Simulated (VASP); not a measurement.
**Energy of SrB₆ along an even scaling of the cell**

System: SrB₆ (Pm-3m, 7 atoms in the cell).
Method: Kohn-Sham DFT of a periodic cell, PBEsol, VASP PAW PBE potentials, recommended, no spin polarisation (VASP 6.6.1).

The 7 runs differ only in the geometry, by an even scaling of the cell at fixed fractional positions. The structure derives from an entry of the Crystallography Open Database.

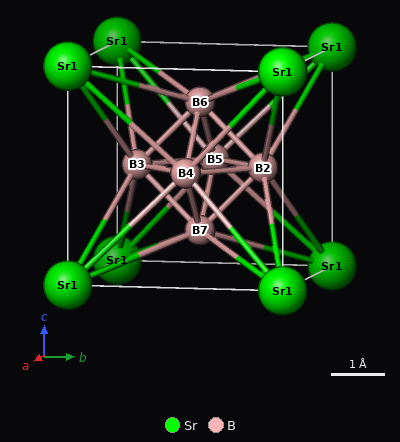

Figure 1. The structure of run 4 (ball-and-stick view of the cell of the calculation, seen slightly off an axis; atoms are numbered from 1 in the order of the input).

**INCAR of run 4**
```
ALGO     = Normal         # electronic algorithm
EDIFF    = 1E-7           # SCF threshold, eV
ENCUT    = 520            # plane-wave cutoff, eV
GGA      = PS             # functional
ISIF     = 2              # what is computed and relaxed
ISMEAR   = -1             # smearing method
KPAR     = 2            
LASPH    = T              # aspherical terms in the spheres
LCHARG   = F              # write CHGCAR
LREAL    = F              # projectors in reciprocal space
LWAVE    = F              # write WAVECAR
NBANDS   = 23             # bands
NELM     = 80             # most SCF steps
PREC     = Accurate       # precision mode
SIGMA    = 0.05           # smearing width, eV
```

**KPOINTS of run 4**
```
k-points
0
Gamma
  6 6 6
```

**POSCAR of run 4**
```
SrB6
1.0
    4.1900000000      0.0000000000      0.0000000000
    0.0000000000      4.1900000000      0.0000000000
    0.0000000000      0.0000000000      4.1900000000
Sr B
1 6
Direct
    0.0000000000      0.0000000000      0.0000000000
    0.5000000000      0.7930000000      0.5000000000
    0.5000000000      0.2070000000      0.5000000000
    0.7930000000      0.5000000000      0.5000000000
    0.2070000000      0.5000000000      0.5000000000
    0.5000000000      0.5000000000      0.7930000000
    0.5000000000      0.5000000000      0.2070000000
```

Command:
```bash
cat potpaw_PBE.64/Sr_sv/POTCAR potpaw_PBE.64/B/POTCAR > POTCAR
mpirun -np 2 vasp_std > vasp.out
```

Run 5 differs from it as follows:
```diff
-    4.1900000000      0.0000000000      0.0000000000
-    0.0000000000      4.1900000000      0.0000000000
-    0.0000000000      0.0000000000      4.1900000000
+    4.2177491531      0.0000000000      0.0000000000
+    0.0000000000      4.2177491531      0.0000000000
+    0.0000000000      0.0000000000      4.2177491531
```

**Results, with one run withheld**

| run | volume per atom (Å³) | free energy per atom, from the lowest run given (meV) | pressure (GPa) | gap on the mesh (eV) |
| --- | --- | --- | --- | --- |
| 1 | 9.878 | 20.04 | 10.62 | 0.00 |
| 2 | 10.088 | 8.59 | 6.71 | 0.00 |
| 3 | 10.298 | 2.05 | 3.15 | 0.03 |
| 4 | 10.509 | 0.00 | −0.11 | 0.07 |
| 5 | 10.719 | ? | ? | ? |
| 6 | 10.929 | 7.80 | −5.80 | 0.13 |
| 7 | 11.139 | 16.97 | −8.28 | 0.16 |

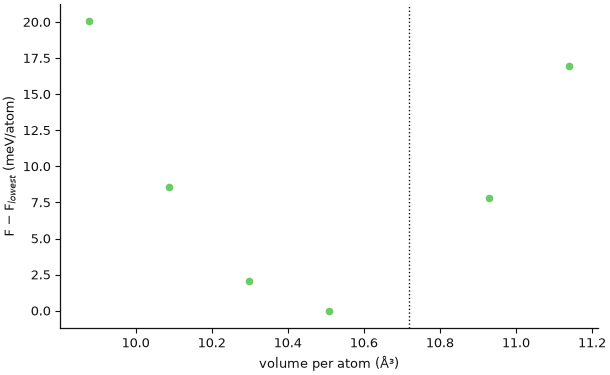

Figure 2. Free energy per atom of the runs given; the dotted line marks run 5.

Fit the runs given and predict run 5.

A cubic polynomial in V^(−2/3) (the Birch–Murnaghan form), fitted to the 6 runs given, misses them by at most 0.01 meV per atom. With x = V^(−2/3) − 0.20911 Å⁻², it reads F = 0.10126 + 336.64 x + 2.6412e+05 x² − 2.5392e+05 x³ (meV per atom). At run 5 it gives 2.04 meV per atom, and the run itself gives 2.02. The slope of the fit gives a pressure −dF/dV of −3.02 GPa there, and the run prints −3.08 GPa. The two needn't agree exactly: the fit is approximate, and the printed stress carries an error of its own. The fit has its minimum at 10.506 Å³ per atom, where V d²F/dV² gives 156 GPa. Cell shape and fractional positions are held, so this is the stiffness under even scaling; the relaxed bulk modulus wasn't computed. The gap on the mesh lies between 0.00 eV (run 1) and 0.16 eV (run 7); run 5 has 0.10 eV. These are gaps of this functional on this mesh, which can miss the band edges; they aren't the measured gap.

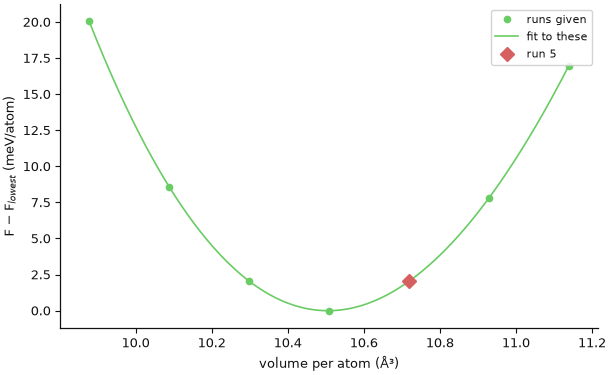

Figure 3. The fit and the withheld run.

**OSZICAR and lines of OUTCAR (run 5)**
```
N       E                     dE             d eps       ncg     rms          rms(c)
DAV:   1     0.807679051417E+02    0.80768E+02   -0.13299E+04   920   0.112E+03
DAV:   2    -0.467741418114E+02   -0.12754E+03   -0.12188E+03  1239   0.223E+02
DAV:   3    -0.516762239989E+02   -0.49021E+01   -0.48824E+01  1456   0.377E+01
DAV:   4    -0.517467915533E+02   -0.70568E-01   -0.70507E-01  1272   0.370E+00
DAV:   5    -0.517480514842E+02   -0.12599E-02   -0.12598E-02  1325   0.450E-01    0.132E+01
DAV:   6    -0.477974525440E+02    0.39506E+01   -0.48041E+00  1148   0.111E+01    0.961E+00
DAV:   7    -0.471174812670E+02    0.67997E+00   -0.37765E+00  1265   0.945E+00    0.676E+00
DAV:   8    -0.471230502250E+02   -0.55690E-02   -0.60361E-01  1102   0.386E+00    0.225E+00
DAV:   9    -0.471196579860E+02    0.33922E-02   -0.11625E-01  1146   0.165E+00    0.132E+00
DAV:  10    -0.471129490061E+02    0.67090E-02   -0.21494E-02  1166   0.749E-01    0.273E-01
DAV:  11    -0.471131125340E+02   -0.16353E-03   -0.25050E-03  1240   0.231E-01    0.125E-01
DAV:  12    -0.471130831928E+02    0.29341E-04   -0.13719E-04  1139   0.579E-02    0.943E-02
DAV:  13    -0.471130832721E+02   -0.79287E-07   -0.77871E-06  1162   0.156E-02    0.397E-02
DAV:  14    -0.471130637947E+02    0.19477E-04   -0.72276E-05  1147   0.402E-02    0.208E-02
DAV:  15    -0.471130648041E+02   -0.10094E-05   -0.57118E-06  1141   0.122E-02    0.448E-03
DAV:  16    -0.471130650676E+02   -0.26350E-06   -0.15731E-07  1160   0.188E-03    0.333E-03
DAV:  17    -0.471130647072E+02    0.36041E-06   -0.16762E-07   846   0.220E-03    0.559E-03
DAV:  18    -0.471130647614E+02   -0.54220E-07   -0.69260E-08   706   0.137E-03
   1 F= -.47113065E+02 E0= -.47111995E+02  d E =-.213874E-02
[... from OUTCAR:]
  free energy    TOTEN  =       -47.11306476 eV
  energy without entropy =      -47.11092602  energy(sigma->0) =      -47.11199539
 E-fermi :   4.1448     XC(G=0): -10.7104     alpha+bet :-13.3725
  free  energy   TOTEN  =       -47.1130647614 eV
  energy  without entropy=      -47.1109260175  energy(sigma->0) =      -47.11199539
```

Wall-clock times with 7 atoms in the input: PBEsol equation of state (6 runs), 15 to 24 s each; PBEsol single point, 22 s. They ran on 2 MPI ranks of AMD EPYC 7R13 (Zen 3). This isn't a like-for-like benchmark. The hosts were shared with other jobs.
